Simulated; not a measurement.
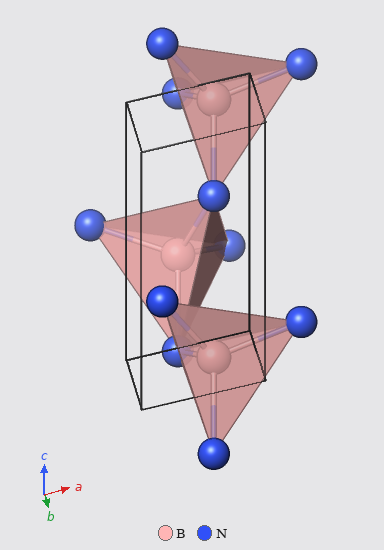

Polyhedral representation of a periodic structure, projected from a general direction. The lines enclose the simulation cell; boundary atoms appear with their images. A few atoms beyond the faces are included.

The program read this input:
```yaml
crystal:
  lattice:
    - [2.4517820176, 0.0, 0.0]
    - [-1.2258910088, 2.1233055118, 0.0]
    - [0.0, 0.0, 4.3959292]
  atoms:
    - { symbol: B, position: [0.6666666667, 0.3333333333, 0.999724] }
    - { symbol: B, position: [0.3333333333, 0.6666666667, 0.499724] }
    - { symbol: "N", position: [0.6666666667, 0.3333333333, 0.625276] }
    - { symbol: "N", position: [0.3333333333, 0.6666666667, 0.125276] }
basis:
  ecutwfc: 500
kpoints:
  mp_grid: { grid: [12, 12, 6] }
hamiltonian:
  xc: r2scan
scf:
  occupations: { method: gaussian, width: 0.05 }
output:
  forces: true
  stress: true
  eigenvalues: true
  write_density: true
  write_potential: true
  elf: true
  volumetric_format: npy
```
Run as:
```sh
dft run input.yaml --threads 1 --pin off --max-ram 2560MiB --backend cpu --events-out ev --progress --plain --runs-dir out
```

Results below were computed with DFT r2SCAN, scalar-relativistic, plane waves, PAW; the settings were plane-wave cutoff 500 eV, k-point mesh 12×12×6, Gaussian smearing of 0.05 eV, no spin polarisation.

Question: Is it conducting or gapped at this level?

Answer: An insulator at this level, with a gap of 5.36 eV on the k-mesh (the true edges may lie between mesh points, so the gap can be somewhat smaller).

Question: What is the computed pressure?

Answer: The computed pressure is 15.6 GPa (compressed: it would expand). The stress isn't hydrostatic: its largest component is 43.4 GPa in size.

Origin of the cell: a structure listed in the Materials Project. The cell was then strained or its atoms displaced on purpose. It was run through an electronic-structure code as a DFT input.

At this level of theory the run's own cell isn't at rest (compressed, at 16 GPa), so its distances can differ from those at equilibrium, the more so the softer the solid.

Time and hardware: the r2SCAN single point behind this (4 atoms in its input) took 4.8 s (wall time) on one thread of Intel Xeon at 2.7 GHz, with a peak memory of 0.39 GiB. The host was shared, and the program was a development build.
